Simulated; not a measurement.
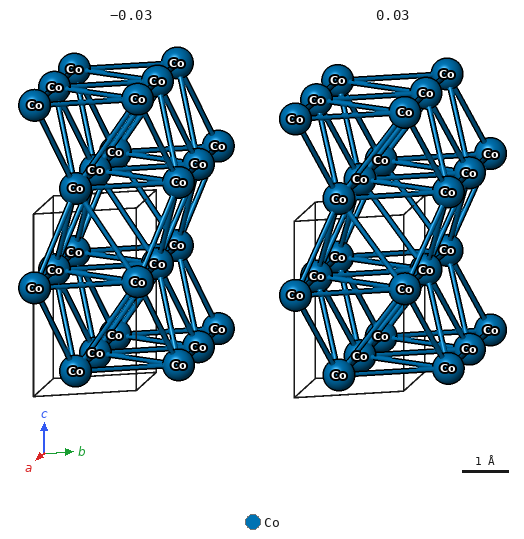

Crystalline Co (set up in P6_3/mmc), under biaxial strain in the a–b plane (c relaxed, atoms fixed by symmetry), with energies (extrapolated to zero smearing) counted from the relaxed crystal, which is the row at zero. The picture shows the first and the last member. The picture is a ball-and-stick view of the cell of the calculation, repeated 3 × 2 × 2 with one cell outlined, seen slightly off an axis.

Computed with an electronic-structure code: DFT PBEsol, scalar-relativistic, plane waves, PAW. Settings: plane-wave cutoff 420 eV; k-point mesh 21 × 21 × 10; occupations gaussian; smearing width 0.1 eV; collinear spin; force threshold 0.008 eV/Å.

```
strain  energy (meV/atom)  a (Å)  c (Å)
 −0.03              35.17  2.382  4.040
 −0.02              15.09  2.407  4.015
 −0.01                  ?      ?      ?
   0.0               0.00  2.456  3.968
  0.01               3.36  2.480  3.946
  0.02              12.88  2.505  3.925
  0.03              27.73  2.530  3.903
```

**Estimate the missing row from the others, and compare with the calculation.**

A parabola through three neighbouring rows (−0.03, −0.02, 0.0) gives, with Lagrange weights, (−0.3333)(35.17) + (1.0000)(15.09) + (0.3333)(0.00) = 3.37 meV/atom. The calculation gives 3.67 meV/atom (a = 2.431 Å, c = 3.991 Å). The estimate is 0.30 meV/atom too low. From the first member to the last: Co–Co 2.382 → 2.530 Å, Co–Co 2.444 → 2.438 Å.

The whole series:

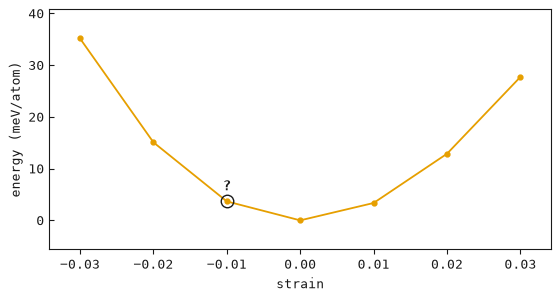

The cells carry a magnetic moment (3.2 to 3.3 μB per cell, summed over the sites, first to last member); only the order that this cell allows was tried.

Wall-clock times with 2 atoms in the input, where recorded: PBEsol single point, 36 s; PBEsol cell relaxation (6 runs), 84 s to 2.9 min each. They ran on one thread (processor not recorded). Each time covers all that its run computed. The program was a development build.
